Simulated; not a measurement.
```
Si O
1.0
     4.18541    0.00000    0.00000
     0.00000    4.18541    0.00000
     0.00000    0.00000    2.66874
Si O
2 4
Direct
  0.50000 0.50000 0.50000
  0.00000 0.00000 0.00000
  0.69389 0.69389 0.00000
  0.19389 0.80611 0.50000
  0.30611 0.30611 0.00000
  0.80611 0.19389 0.50000
```

Space group P4₂/mnm; a cell that goes back to a database of computed crystals (as listed there, or changed since), not necessarily the ambient phase.

Theory: DFT r2SCAN, scalar-relativistic, plane waves, PAW.

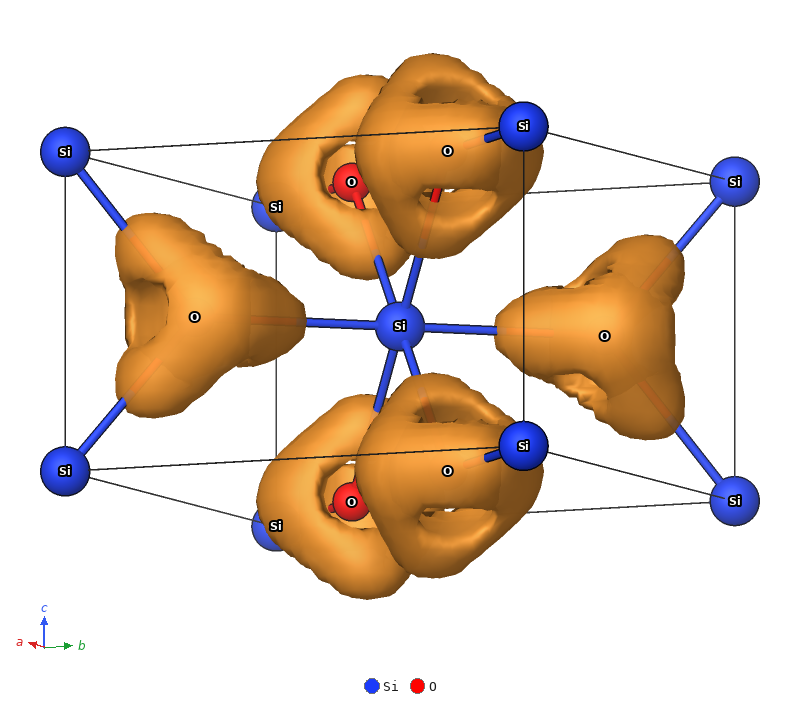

SiO$_{2}$. Isosurface of the electron localisation function at 0.8 (orange), seen at an oblique angle. Core shells and regions of very low density are left out. Sticks mark near contacts.

In a PAW calculation such maps are meaningful between the atoms, not at the nuclei.

What do the ELF domains correspond to?

Answer. The ELF exceeds this value in four regions on O in which the atom's valence shell and bonds are merged, counted in one cell of 6 atoms. Any copies at cell faces, edges or corners count once.

Values along some short contacts:
Si–O (1.76 Å): the ELF peaks at about 0.85 between the atoms. Si–O (1.81 Å): the ELF peaks at about 0.90 between the atoms.

Metal or insulator at this level of theory?

Answer. It is gapped, with a Kohn–Sham gap of 6.5 eV on the k-point mesh (the band edges may lie off the mesh, which would make the gap smaller).

Time and hardware: a run of the r2SCAN cell relaxation behind this (6 atoms in its input) took 57 s of wall time on one thread of Intel Xeon at 2.5 GHz (Skylake/Cascade Lake), with a peak memory of 0.47 GiB. Launch command: `dft run input.yaml --threads 1 --pin off --max-ram 2560MiB --backend cpu --events-out ev --progress --plain --runs-dir out`. The host was shared with other jobs. The program was a development build.
